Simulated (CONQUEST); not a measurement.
## Energy of SrN2 along an even scaling of the cell

System: SrN2 (6 atoms in the cell).
Method: Kohn-Sham DFT of a periodic cell, PBE, PseudoDojo NC PBE, no spin polarisation (CONQUEST 1.3).

The 7 runs differ only in the geometry, by an even scaling of the cell at fixed fractional positions. The structure derives from a Materials Project entry.

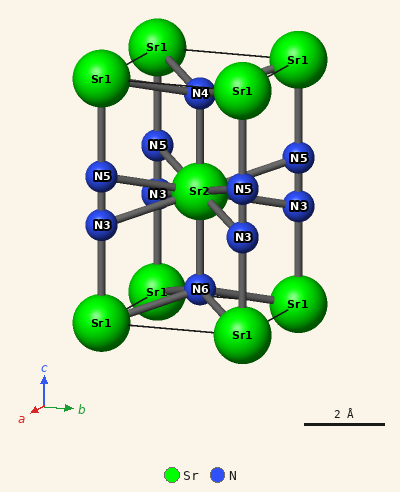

Figure 1. The structure of run 4 (ball-and-stick view of the cell of the calculation, seen slightly off an axis; atoms are numbered from 1 in the order of the input).

**Input of run 4**
```
IO.Title SrN2
IO.Coordinates coords.dat
IO.FractionalAtomicCoords T
IO.Iprint 2
IO.Iprint_init 1
General.NumberOfSpecies 2
General.PseudopotentialType hamann
AtomMove.TypeOfRun static
AtomMove.FullStress T
Grid.PointsAlongX 40
Grid.PointsAlongY 40
Grid.PointsAlongZ 72
DM.SolutionMethod diagon
Diag.MPMesh T
Diag.GammaCentred T
Diag.MPMeshX 7
Diag.MPMeshY 7
Diag.MPMeshZ 4
Diag.kT 0.00183747
minE.SCTolerance 1e-6
SC.MaxIters 100
IO.AtomChargeOutput T
%block ChemicalSpeciesLabel
1 87.620 Sr
2 14.010 N
%endblock
```

Command:
```bash
Conquest
```

Lattice vectors (Å) and fractional positions of run 4:
```
   3.811041    0.000000    0.000000
   0.000000    3.811041    0.000000
   0.000000    0.000000    6.290068
Sr  0.000000  0.000000  0.000000
Sr  0.500000  0.500000  0.500000
N   0.000000  0.000000  0.400708
N   0.500000  0.500000  0.900708
N   0.000000  0.000000  0.599292
N   0.500000  0.500000  0.099292
```

Run 3 has the same physical settings and fractional positions; its lattice vectors (Å) are:
```
   3.785462    0.000000    0.000000
   0.000000    3.785462    0.000000
   0.000000    0.000000    6.247851
```

**Results, with one run withheld**

| run | volume per atom (Å³) | free energy per atom, from the lowest run given (meV) | pressure (GPa) |
| --- | --- | --- | --- |
| 1 | 14.313 | 51.96 | 12.18 |
| 2 | 14.617 | 31.71 | 9.17 |
| 3 | 14.922 | ? | ? |
| 4 | 15.226 | 6.99 | 3.97 |
| 5 | 15.531 | 1.66 | 1.73 |
| 6 | 15.835 | 0.00 | −0.03 |
| 7 | 16.140 | 1.73 | −1.83 |

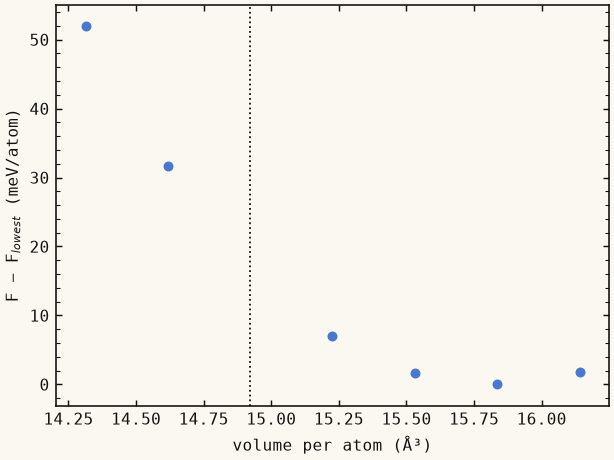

Figure 2. Free energy per atom of the runs given; the dotted line marks run 3.

Fit the runs given and predict run 3.

A cubic polynomial in V^(−2/3) (the Birch–Murnaghan form), fitted to the 6 runs given, misses them by at most 0.09 meV per atom. With x = V^(−2/3) − 0.16258 Å⁻², it reads F = 6.3881 + 3303.6 x + 4.3369e+05 x² + 2.0217e+06 x³ (meV per atom). At run 3 it gives 16.88 meV per atom, and the run itself gives 16.73. The slope of the fit gives a pressure −dF/dV of 6.41 GPa there, and the run prints 6.44 GPa. The fit has its minimum at 15.823 Å³ per atom, where V d²F/dV² gives 92.9 GPa. Cell shape and fractional positions are held, so this is the stiffness under even scaling; the relaxed bulk modulus wasn't computed.

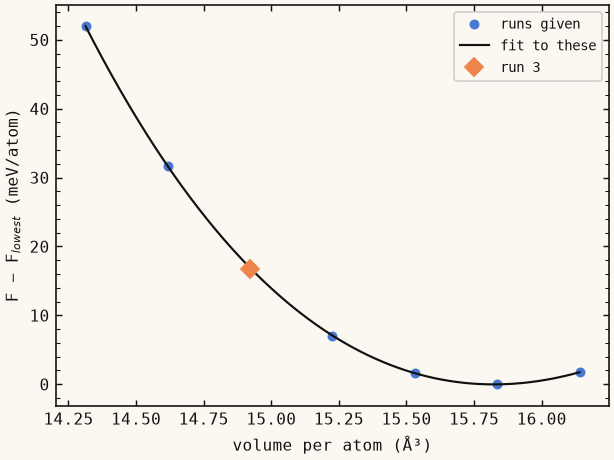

Figure 3. The fit and the withheld run.

**Some lines of the output (run 3)**
```
[...]
          DFT Total Energy                 :      -110.015031883041303 Ha
          Free Energy (E-TS)               :      -110.025944801816138 Ha
          DFT Total Energy                 :      -110.024887215480646 Ha
          Free Energy (E-TS)               :      -110.026036788349188 Ha
          DFT Total Energy                 :      -110.025064075802163 Ha
          Free Energy (E-TS)               :      -110.026036917151643 Ha
          DFT Total Energy                 :      -110.025097578848545 Ha
          Free Energy (E-TS)               :      -110.026037186205926 Ha
          DFT Total Energy                 :      -110.025099573016305 Ha
          Free Energy (E-TS)               :      -110.026036868789163 Ha
          DFT Total Energy                 :      -110.025099260449082 Ha
      | Free Energy as E-TS      =      -110.026036868789163 Ha
      |* DFT total energy        =      -110.025099260449082 Ha
    force: Average pressure:      6.43568448 GPa
```

Notes: With a small basis of atomic orbitals these values can differ much from converged plane-wave results.

Timing: 7 timed runs behind this (PBE equation of state) needed 1.7 to 1.9 min of wall time each (median 1.7 min), on one thread of Intel Xeon 6975P-C (Granite Rapids). The hosts were shared with other jobs, which can slow a run.
